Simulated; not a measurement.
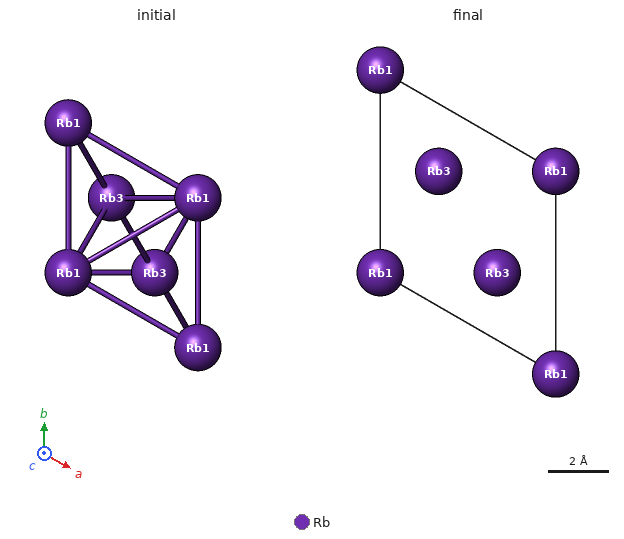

The structure of a crystal of Rb (set up in R-3m) before (left) and after (right) a relaxation, at one scale.

Style: ball-and-stick. Shown: the conventional cell (3 times the calculation's cell), along the c axis. Lengths and directions refer to the drawn axes.

Case: relaxed at -1 GPa.

These are results of DFT PBEsol, scalar-relativistic, plane waves, PAW, not measurements.

The input:
```yaml
crystal:
  lattice:
    - [2.498901493, 1.4427414497, 12.1294410836]
    - [-2.498901493, 1.4427414497, 12.1294410836]
    - [0.0, -2.8854828993, 12.1294410836]
  atoms:
    - { symbol: Rb, position: [0.0, 0.0, 0.0] }
    - { symbol: Rb, position: [0.7778058371, 0.7778058371, 0.7778058371] }
    - { symbol: Rb, position: [0.2221941629, 0.2221941629, 0.2221941629] }
basis:
  ecutwfc: 420
kpoints:
  mp_grid: { grid: [12, 12, 12] }
hamiltonian:
  xc: pbesol
scf:
  occupations: { method: gaussian, width: 0.1 }
output:
  forces: true
  stress: true
  eigenvalues: true
relax:
  adjacent_minimum: "off"
  f_tol: 0.008
  max_steps: 50
  cell: { stress_tol: 0.08, p_target: -1.0 }
```

Q: Summarise the run.

A: The run was cut off at its time limit before the relaxation converged, so the last structure is only a point on the way. After 8 geometry steps the energy has risen by 1.256 eV per cell of the calculation. With the target pressure of -1 GPa, the enthalpy E + pV changes by −1.155 eV per cell of the calculation. Largest force component: 0.00028 eV/Å at the start, 0.0012 eV/Å at the end. Pressure: −0.03 GPa at the start and −0.63 GPa at the end. No atom moves by more than 0.005 Å relative to the cell. The drawn cell changes as follows: a = b 4.998 → 6.763 Å (+35.3 %), c 36.388 → 49.129 Å (+35.0 %); the volume changes by +147.2 %. Near-neighbour distances that change, for instance: Rb1–Rb1 4.998 → 6.763 Å, Rb1–Rb2 4.968 → 6.712 Å. Near contacts open: Rb1–Rb2 (4.97 → 6.71 Å), Rb1–Rb3 (4.97 → 6.71 Å), Rb2–Rb3 (4.97 → 6.71 Å). The space group stays R-3m (No. 166). The run took of the order of 5 core-minutes on a shared host.
